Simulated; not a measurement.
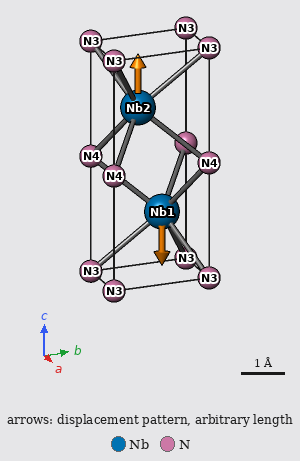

One vibrational mode of solid NbN at the zone centre. The orange arrows give the relative displacements of the atoms. Style: ball-and-stick. Shown: the cell of the calculation, slightly off an axis.

Method: DFT PBEsol, scalar-relativistic, plane waves, PAW. (plane-wave cutoff 420 eV; k-point mesh 18 × 18 × 8; occupations fermi dirac; smearing width 0.15 eV; no spin polarisation)

The frequencies depend somewhat on the k-mesh and the smearing.

Q: Give the symmetry, activity and frequency of this mode.

A: This is the B₁g mode at 340 cm⁻¹, optical level 2 of 6, counted from below, silent by symmetry (neither infrared- nor Raman-active). The N atoms stay at rest; all motion is along c; atoms of one kind move against one another, with no net shift of their sublattice.

Run time: the PBEsol phonon run behind this took 5.1 min on one thread of Arm Neoverse V2, with a peak memory of 2.1 GiB. The host was shared, and the program was a development build.
